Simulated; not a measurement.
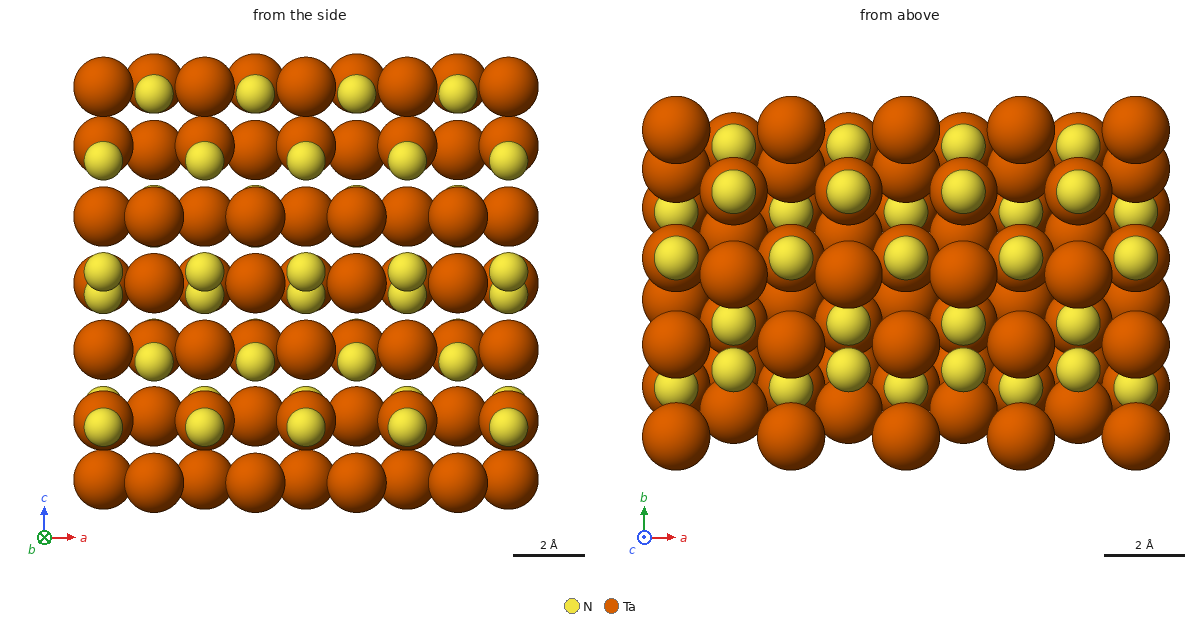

A spheres-only picture of a periodic slab, seen from the side and from above. The surface normal points up in side views; the vacuum is left out. 4×1 cells are drawn in the plane, with atoms at the edges repeated.

The cell holds 14 Ta, 14 N. The slab was cut from bulk TaN (P6_3/mmc).

> What is the slab's thickness, atom centre to atom centre?

About 12 Å from the lowest to the highest atom.

> Along which plane was the crystal cut?

(1 0 2).

Results below were computed with DFT PBEsol, scalar-relativistic, plane waves, PAW; the settings were a kinetic-energy cutoff of 420 eV, a 12×5×1 k-point grid, Gaussian smearing of 0.1 eV, no spin polarisation.

> What work functions does the calculation give?

3.76 eV on both faces.

It goes back to a structure based on an entry of the Crystallography Open Database, from which, or from its relaxed cell, a slab was cut. The atoms were relaxed in a fixed cell with DFT PBEsol, scalar-relativistic, plane waves, PAW.

The PBEsol relaxation behind this (28 atoms in its input) took 16 min on 4 threads of Arm Neoverse V1, with a peak memory of 2.8 GiB. Command: `dft run input.yaml --threads 4 --pin off --max-ram 10240MiB --backend cpu --events-out ev --progress --plain --runs-dir out`. The host was shared, so the time is rough. The program was a development build.
